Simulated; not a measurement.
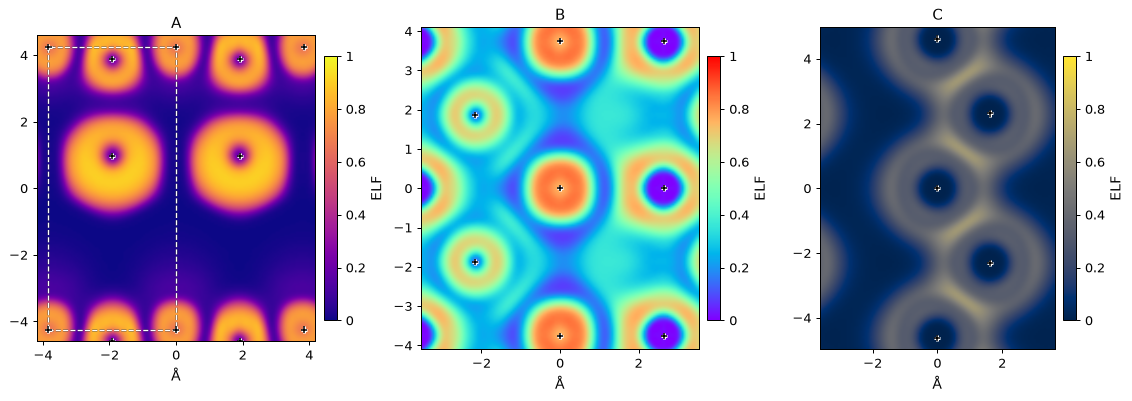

The ELF of 3 systems, each on a plane through atoms (crosses mark nuclei in the plane).

Level of theory: DFT PBEsol, scalar-relativistic, plane waves, PAW.

System 1: HfPRu, the (100) plane of the conventional cell. Space group P-62m; a cell that goes back to a database of computed crystals (as listed there, or changed since), not necessarily the ambient phase; computed without spin polarisation.

System 2: VClO, the (100) plane of the conventional cell. Space group Pmmn; changed on purpose from its base cell (volume × 1.06, shape and atoms relaxed); spin-polarised.

System 3: Sn, the (110) plane of the conventional cell. Space group Fd-3m.

```yaml
crystal:
  lattice:
    - [6.54156, 0.00000, 0.00000]
    - [0.00000, 6.54156, 0.00000]
    - [0.00000, 0.00000, 6.54156]
  atoms:
    - { symbol: Sn, position: [0.25000, 0.75000, 0.75000] }
    - { symbol: Sn, position: [0.75000, 0.25000, 0.75000] }
    - { symbol: Sn, position: [0.75000, 0.75000, 0.25000] }
    - { symbol: Sn, position: [0.25000, 0.25000, 0.25000] }
    - { symbol: Sn, position: [0.00000, 0.50000, 0.50000] }
    - { symbol: Sn, position: [0.50000, 0.00000, 0.50000] }
    - { symbol: Sn, position: [0.50000, 0.50000, 0.00000] }
    - { symbol: Sn, position: [0.00000, 0.00000, 0.00000] }
```

### Which map belongs to which system?

Panel A is system 2, VClO: the plane holds V, Cl and O. V–O (1.95 Å): the ELF peaks at about 0.85 in the valence shell of O, 0.6 Å from its nucleus, and is about 0.20 at the midpoint: no shared electron pair shows on this line. Panel B is system 1, HfPRu: the plane holds Hf, P and Ru. Hf–P (2.65 Å): the ELF peaks at about 0.75 in the valence shell of P, 0.8 Å from its nucleus, and is about 0.25 at the midpoint. Panel C is system 3, Sn: the plane holds Sn. Sn–Sn (2.83 Å): the ELF peaks at about 0.65 between the atoms.

Wall times: PBEsol cell relaxation (2 runs, 2 to 9 atoms), 22 s to 2.8 min each on 1 to 2 threads; PBEsol fixed-volume relaxation (6 atoms), 4.1 min on 2 threads. They ran on various Arm Neoverse and Intel Xeon processors. Launch command of the longest: `dft run input.yaml --threads 2 --pin off --max-ram 5120MiB --backend cpu --events-out ev --progress --plain --runs-dir out`. Each time covers all that its run computed. The hosts were shared with other jobs. The program was a development build.
